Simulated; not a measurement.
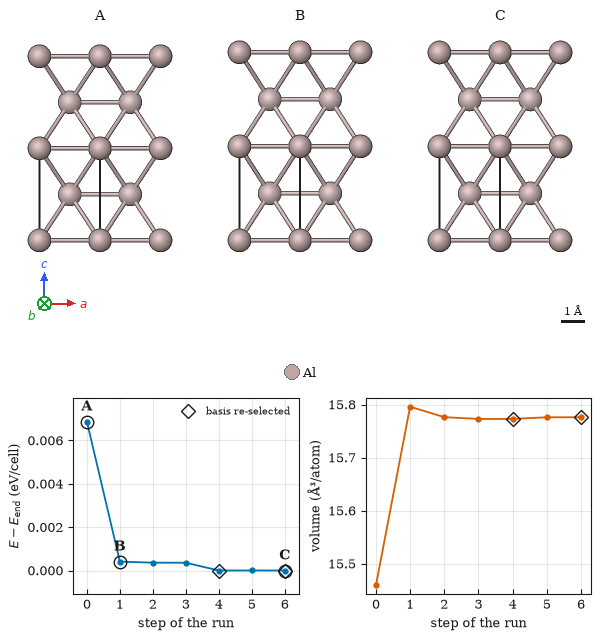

Frames of a relaxation of crystalline Al (set up in I4/mmm), marked on the history of the run. The picture is a ball-and-stick view of the cell of the calculation, repeated 2 × 1 × 2 with one cell outlined, seen along the b axis.

Case: biaxial strain in the a-b plane of -4.5 %; c and atoms relaxed.

The calculation used DFT PBE, scalar-relativistic, plane waves, PAW.

Input
```yaml
crystal:
  lattice:
    - [1.92987399, 1.92987399, 0.0]
    - [-1.92987399, 1.92987399, 0.0]
    - [0.0, 0.0, 4.1507446863]
  atoms:
    - { symbol: Al, position: [0.0, 0.0, 0.0] }
    - { symbol: Al, position: [0.5, 0.5, 0.5] }
basis:
  ecutwfc: 420
kpoints:
  mp_grid: { grid: [18, 18, 14] }
hamiltonian:
  xc: pbe
scf:
  occupations: { method: gaussian, width: 0.1 }
output:
  forces: true
  stress: true
  eigenvalues: true
  write_density: true
  write_potential: true
  elf: true
  volumetric_format: npy
relax:
  adjacent_minimum: "off"
  f_tol: 0.008
  max_steps: 40
  cell: { stress_tol: 0.015, fix: [a, b, gamma] }
```

Run as
```bash
dft run input.yaml --threads 1 --pin off --max-ram 2560MiB --backend cpu --events-out ev --progress --plain --runs-dir out
```

Describe the path.

Answer. The energy falls by 6.9 meV per cell of the calculation in 4 accepted moves (6 points after the start). All forces vanish by symmetry, so only the cell relaxes. Pressure: 6.27 GPa at the start and 4.51 GPa at the end. At 2 points the geometry stayed and the basis and grid were re-selected for the new cell (energy shift of 0.4 meV per cell of the calculation at most each time). No atom moves by more than 0.005 Å relative to the cell. The volume changes by +2.1 %, with a = b unchanged at 2.729 Å, c 4.151 → 4.236 Å (+2.1 %). Among the contacts that change: Al1–Al2 2.834 → 2.865 Å. The space group stays I4/mmm (No. 139). The run took 46 s on 1 thread of AMD EPYC 7R43 64-Core Processor (Zen 3) (shared host), peak memory 0.5 GiB. Energy changes below include the shifts from bases selected anew. From step 0 to 1: volume +2.2 %, energy −6.5 meV per cell of the calculation. From step 1 to 6: volume −0.1 %, energy −0.4 meV per cell of the calculation.

```csv
step,"E − E(0), meV/atom","pressure, GPa","volume, Å³/atom",note
0,0.00,6.27,15.459,
1,-3.23,4.39,15.796,
2,-3.26,4.49,15.776,
3,-3.26,4.51,15.773,
4,-3.44,4.53,15.773,"same geometry, new basis"
5,-3.44,4.51,15.776,
6,-3.44,4.51,15.776,"same geometry, new basis"
```
